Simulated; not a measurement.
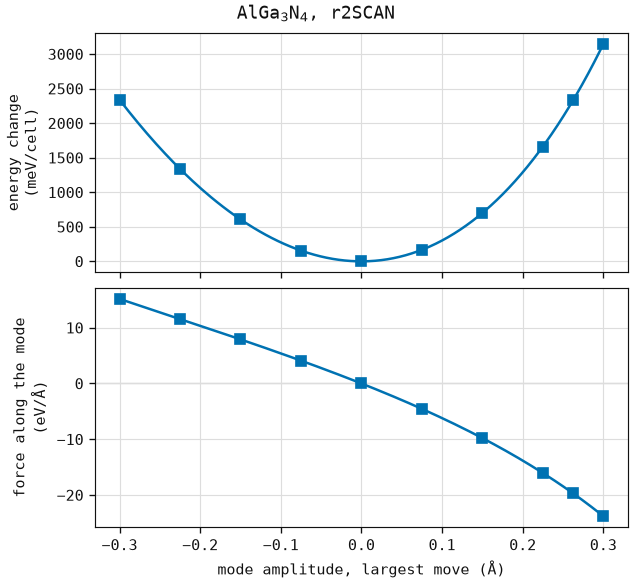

The plot gives the computed energy change and force along the mode against mode amplitude for AlGa₃N₄, space group Pm (No. 6).

The given structure:
```
CELL_PARAMETERS angstrom
5.13892 0.00000 0.00002
0.00000 3.16341 0.00000
-0.00369 0.00000 5.47699
ATOMIC_POSITIONS crystal
Al 0.00058 0.50000 0.66730
Ga 0.49917 0.50000 0.33506
Ga 0.49925 0.00000 0.83146
Ga 0.99986 0.00000 0.16619
N 0.11941 0.50000 0.34060
N 0.11733 0.00000 0.82593
N 0.62024 0.00000 0.16619
N 0.63175 0.50000 0.66727
```

Displacement pattern for amplitude 1 (x, y, z for each atom, in the order of the cell):
```csv
atom,x,y,z
Al1,0.20,0.00,-0.08
Ga2,0.03,0.00,-0.02
Ga3,-0.03,0.00,0.01
Ga4,-0.04,0.00,-0.01
N5,-0.30,0.00,0.95
N6,-0.08,0.00,-0.71
N7,0.26,0.00,0.50
N8,-0.12,0.00,-0.46
```

Calculation: a normal mode of the cell frozen into a crystal at growing amplitude, by plane-wave density functional theory with PAW datasets, free energies less that of the undisturbed cell; scalar-relativistic. Level: r2SCAN, no spin polarisation.

wave cutoff 500 eV; k mesh 6×8×4; occupations Gaussian; smearing width 0.05 eV; k shift (0, 0, 0) (mesh steps); start relaxed.

The numbers behind the figure:

```csv
"mode amplitude, largest move (Å)",energy change (meV/cell),force along the mode (eV/Å)
-0.3000,2339.5,15.2
-0.2250,1337.6,11.6
-0.1500,607.2,7.9
-0.0750,155.9,4.1
0.0000,0.0,0.0
0.0750,167.3,-4.6
0.1500,700.2,-9.8
0.2250,1661.9,-16.1
0.2625,2331.1,-19.7
0.3000,3145.2,-23.8
```

Cost: 10 of the runs behind this (r2SCAN single point; inputs of 8 atoms) needed 6.5 to 6.6 s of wall time each (median 6.5 s), on 2 threads of AMD EPYC 9R45 (Zen 5). Launch command: `dft run input.yaml --threads 2 --pin off --max-ram 5120MiB --backend cpu --events-out ev --progress --plain --runs-dir out`. The hosts were shared, so the times are rough. The program was a development build.
